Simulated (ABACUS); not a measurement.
## A series of single points on GaIr

System: GaIr (Pm-3m, 2 atoms in the cell).
Method: Kohn-Sham DFT of a periodic cell, PBE, PseudoDojo NC SR 0.4.1 PBE standard, no spin polarisation (ABACUS 3.10.1).

The 7 runs differ only in the geometry, by an even scaling of the cell at fixed fractional positions. The structure derives from an entry of the Crystallography Open Database.

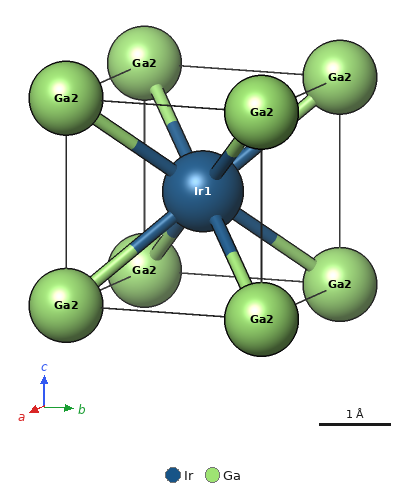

Figure 1. The structure of run 4 (ball-and-stick view of the cell of the calculation, seen slightly off an axis; atoms are numbered from 1 in the order of the input).

### The input of run 4
```
INPUT_PARAMETERS
suffix              GaIr
calculation         scf
basis_type          pw
pseudo_dir          ./
symmetry            1
dft_functional      pbe
ecutwfc             81
pseudo_rcut         10
nspin               1
nbands              19
ks_solver           dav
smearing_method     fd
smearing_sigma      0.00367493
scf_thr             1e-08
scf_nmax            100
mixing_type         broyden
mixing_beta         0.7
cal_force           1
cal_stress          1
kpar                4
```

### File STRU of run 4
```
ATOMIC_SPECIES
Ir 192.2170 Ir.upf
Ga 69.7230 Ga.upf

LATTICE_CONSTANT
1.8897261246

LATTICE_VECTORS
3.0040000000 0.0000000000 0.0000000000
0.0000000000 3.0040000000 0.0000000000
0.0000000000 0.0000000000 3.0040000000

ATOMIC_POSITIONS
Direct

Ir
0.0
1
0.5000000000 0.5000000000 0.5000000000 1 1 1

Ga
0.0
1
0.0000000000 0.0000000000 0.0000000000 1 1 1
```

### File KPT of run 4
```
K_POINTS
0
Gamma
9 9 9 0 0 0
```

Command:
```bash
OMP_NUM_THREADS=1 mpirun -np 4 abacus > log
```

Run 3 differs from it as follows:
```diff
-3.0040000000 0.0000000000 0.0000000000
-0.0000000000 3.0040000000 0.0000000000
-0.0000000000 0.0000000000 3.0040000000
+2.9838383187 0.0000000000 0.0000000000
+0.0000000000 2.9838383187 0.0000000000
+0.0000000000 0.0000000000 2.9838383187
```

### Results, with one run withheld

```tsv
run	volume per atom (Å³)	free energy per atom, from the lowest run given (meV)	pressure (GPa)	gap on the mesh (eV)
1	12.741	141.79	32.91	0.00
2	13.012	92.46	25.48	0.00
3	13.283	?	?	?
4	13.554	28.06	12.97	0.00
5	13.825	10.59	7.70	0.00
6	14.096	1.54	3.00	0.00
7	14.367	0.00	−1.19	0.08
```

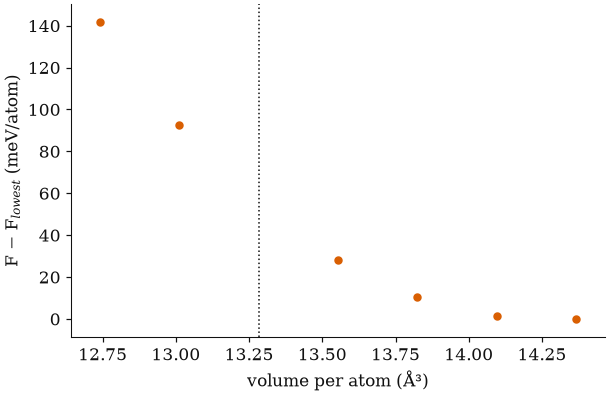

Figure 2. Free energy per atom of the runs given; the dotted line marks run 3.

Fit the runs given and predict run 3.

A cubic polynomial in V^(−2/3) (the Birch–Murnaghan form), fitted to the 6 runs given, misses them by at most 0.01 meV per atom. With x = V^(−2/3) − 0.17569 Å⁻², it reads F = 26.046 + 9042.6 x + 7.8886e+05 x² + 2.108e+06 x³ (meV per atom). At run 3 it gives 54.97 meV per atom, and the run itself gives 54.97. The slope of the fit gives a pressure −dF/dV of 18.92 GPa there, and the run prints 18.87 GPa. The fit has its minimum at 14.289 Å³ per atom, where V d²F/dV² gives 216 GPa: the bulk modulus at this level, since symmetry fixes the shape and the positions. The gap on the mesh lies between 0.00 eV (run 1) and 0.08 eV (run 7); run 3 has 0.00 eV. These are gaps of this functional on this mesh, which can miss the band edges; they aren't the measured gap.

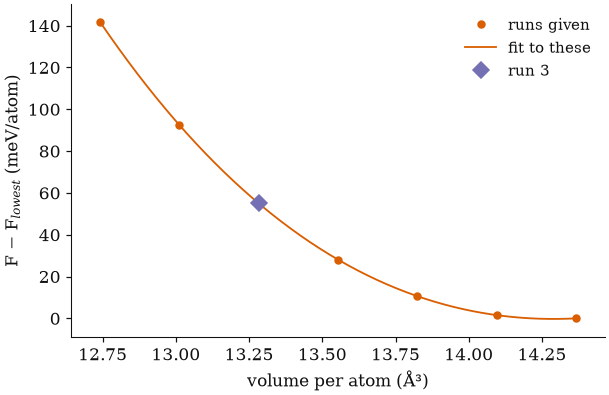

Figure 3. The fit and the withheld run.

### Some lines of the output (run 3)
```
[...]
                             Volume (A^3) = 26.5659
 E_Fermi        1.6455910760         22.3894152120
 E_Fermi        1.6761358738         22.8049985061
 E_Fermi        1.6550610693         22.5182610801
 E_Fermi        1.6586751631         22.5674333492
 E_Fermi        1.6578630468         22.5563839397
 E_Fermi        1.6577809886         22.5552674811
 E_Fermi        1.6577975731         22.5554931248
 E_KS(sigma->0) -383.3085414907      -5215.1802563426
 E_Fermi        1.6577987187         22.5555087119
 final etot is -5215.1828045 eV
 EFERMI = 22.555508712 eV
 TOTAL-PRESSURE: 188.663945 KBAR
 !FINAL_ETOT_IS -5215.1828044865869742 eV
```

Notes: Spin–orbit coupling is left out, which matters for Ir.

Timing: 7 timed runs behind this (PBE equation of state; inputs of 2 atoms) needed 4.1 to 9.2 s of wall time each (median 8.9 s), on 4 MPI ranks of Intel Xeon Platinum 8259CL (Skylake/Cascade Lake). The hosts were shared, so the times are rough.
